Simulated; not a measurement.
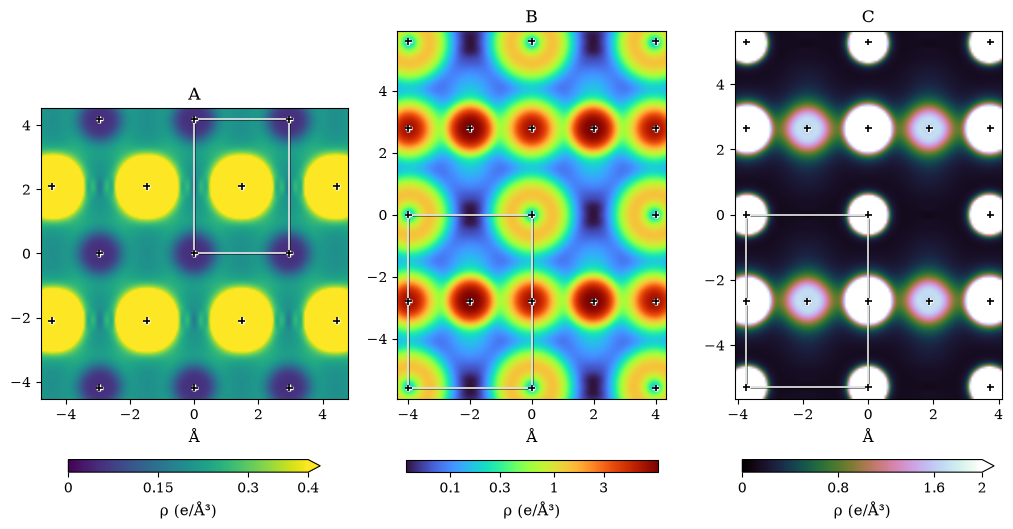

The valence electron density of 3 systems, each on a plane through atoms (crosses mark nuclei in the plane).

These are results of an electronic-structure code, DFT r2SCAN, scalar-relativistic, plane waves, PAW, not measurements.

System 1: AlCu, the (110) plane of the conventional cell. Space group Pm-3m; a cell that goes back to a database of computed crystals (as listed there, or changed since), not necessarily the ambient phase; computed without spin polarisation.

```
Al Cu
1.0
     2.95684    0.00000    0.00000
     0.00000    2.95684    0.00000
     0.00000    0.00000    2.95684
Al Cu
1 1
Direct
  0.00000 0.00000 0.00000
  0.50000 0.50000 0.50000
```

System 2: MgNi3C, the (11̄0) plane of the conventional cell. Space group Pm-3m; changed on purpose from its base cell (volume × 0.97); computed pressure about 6 GPa in this cell; spin-polarised.

```yaml
crystal:
  lattice:
    - [3.74509, 0.00000, 0.00000]
    - [0.00000, 3.74509, 0.00000]
    - [0.00000, 0.00000, 3.74509]
  atoms:
    - { symbol: Mg, position: [0.00000, 0.00000, 0.00000] }
    - { symbol: Ni, position: [0.00000, 0.50000, 0.50000] }
    - { symbol: Ni, position: [0.50000, 0.00000, 0.50000] }
    - { symbol: Ni, position: [0.50000, 0.50000, 0.00000] }
    - { symbol: C, position: [0.50000, 0.50000, 0.50000] }
```

System 3: BaTiO3, the (101) plane of the conventional cell. Space group P4/mmm; a structure from a database of computed crystals, not necessarily the ambient phase; changed on purpose from its base cell (strain along c alone, the other axes held, atoms relaxed: -2.0 %); computed pressure about 4 GPa in this cell; computed without spin polarisation.

```
Ba Ti O
1.0
     3.99404    0.00000    0.00000
     0.00000    3.99404    0.00000
     0.00000    0.00000    3.91416
Ba Ti O
1 1 3
Direct
  0.50000 0.50000 0.50000
  0.00000 0.00000 0.00000
  0.50000 0.00000 0.00000
  0.00000 0.50000 0.00000
  0.00000 0.00000 0.50000
```

Question: Match each panel to its system.

Answer: Panel A is system 1, AlCu: the plane holds Al and Cu. Al–Cu (2.56 Å): the density is about 0.27 e/Å³ at the midpoint. Panel B is system 3, BaTiO3: the plane holds Ba, Ti and O. Ba–O (2.80 Å): ρ is about 0.21 e/Å³ halfway. Panel C is system 2, MgNi3C: the plane holds Mg, Ni and C. Ni–C (1.87 Å): the density is about 0.85 e/Å³ at the midpoint.

Timing: 3 timed runs behind this (r2SCAN single point; inputs of 2 to 5 atoms) took 10 to 80 s of wall time each, on 1 to 2 threads of Intel Xeon at 2.5 GHz (Skylake/Cascade Lake). Launch command of the longest: `dft run input.yaml --threads 2 --pin off --max-ram 5120MiB --backend cpu --events-out ev --progress --plain --runs-dir out`. The hosts were shared, so the times are rough. The program was a development build.
